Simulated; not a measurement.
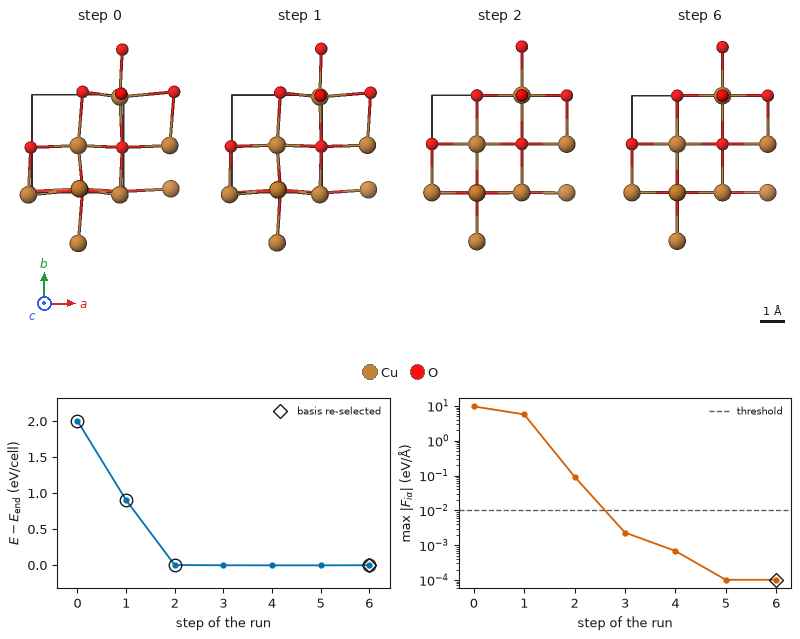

Frames of a relaxation of crystalline CuO (set up in P1), marked on the history of the run. Style: ball-and-stick. Shown: the cell of the calculation, reduced to other axes, along the c axis. Lengths and directions refer to the drawn axes.

The run lets cell and atoms move, from this start: all atoms moved at random, sigma 0.1 A a component.

Level of theory: Kohn-Sham DFT of a periodic cell, r2SCAN, built-in PAW.

Input
```yaml
crystal:
  lattice:
    - [4.160937, 0.0, 0.0]
    - [0.0, 4.160937, 0.0]
    - [0.0, 0.0, 3.887643]
  atoms:
    - { symbol: Cu, position: [0.97755288, 0.9881666, 0.96033058] }
    - { symbol: Cu, position: [0.03966959, 0.52611003, 0.51816729] }
    - { symbol: Cu, position: [0.48115974, 0.99341849, 0.50592346] }
    - { symbol: O, position: [0.0110367, 0.50281741, 0.97548] }
    - { symbol: O, position: [0.46135738, 0.9887535, 0.98674171] }
    - { symbol: O, position: [0.02922369, 0.00073396, 0.55335695] }
hamiltonian:
  xc: r2scan
  pseudopotentials: { kind: paw }
kpoints:
  mp_grid: { grid: [7, 7, 7] }
scf:
  occupations: { method: fermi_dirac, width: 0.05 }
output:
  forces: true
  stress: true
  eigenvalues: true
  write_density: true
  write_potential: true
  elf: true
  volumetric_format: npy
relax:
  f_tol: 0.01
  max_steps: 40
  cell: { stress_tol: 0.05 }
```

Launched with:
```bash
dft run input.yaml --threads 2 --pin off --max-ram 5632MiB --backend cpu --events-out ev --progress --plain --runs-dir out
```

> What happens along the run?

The largest move relative to the cell is that of an O atom, 0.24 Å along [−2 −1 0]. By element the largest moves are O 0.24 Å, Cu 0.21 Å. The volume changes by −3.0 %, with a 3.888 → 3.847 Å (−1.1 %), b 4.161 → 4.119 Å (−1.0 %), c 4.161 → 4.120 Å (−1.0 %). Near-neighbour distances that change, for instance: Cu–O 2.316 → 1.923 Å, Cu–O 1.598 → 1.923 Å, Cu–O 2.288 → 2.060 Å, Cu–Cu 2.592 → 2.818 Å. Bond angles that change, for instance: Cu–O–Cu 166.6° → 180.0°, O–Cu–O 166.6° → 180.0°, Cu–O–Cu 103.3° → 90.0°. The space group (tolerance 0.01 Å) goes from P1 (No. 1) to P4/mmm (No. 123). After 5 accepted moves (6 points after the start) the energy has fallen by 2.006 eV per cell of the calculation. Largest force component: 9.7 eV/Å at the start, 0.0001 eV/Å at the end. Pressure: 9.94 GPa at the start and −0.01 GPa at the end. At 1 point the geometry stayed and the basis and grid were re-selected for the new cell (energy shift of 1.9 meV per cell of the calculation at most each time). The run took 9.4 min on 2 threads of Arm Neoverse V1, with other jobs on the host, peak memory 0.75 GiB. Energy changes below include the shifts from bases selected anew. From step 0 to 1: an O atom moves most (0.07 Å), volume −1.6 %, energy −1.101 eV per cell of the calculation. From step 1 to 2: an O atom moves most (0.18 Å), volume −1.3 %, energy −0.903 eV per cell of the calculation. From step 2 to 6: volume −0.2 %, energy −2.8 meV per cell of the calculation.

```csv
step,"E − E(0), meV/atom","largest force component, eV/Å","pressure, GPa","volume, Å³/atom",note
0,0.00,9.6698,9.94,11.218,
1,-183.48,5.7149,5.17,11.043,
2,-333.91,0.0930,0.69,10.903,
3,-334.52,0.0023,-0.12,10.920,
4,-334.67,0.0007,-0.13,10.894,
5,-334.69,0.0001,0.00,10.880,
6,-334.38,0.0001,-0.01,10.880,"same geometry, new basis"
```

Limits of the set-up: an element that often carries a moment was run without spin polarisation.
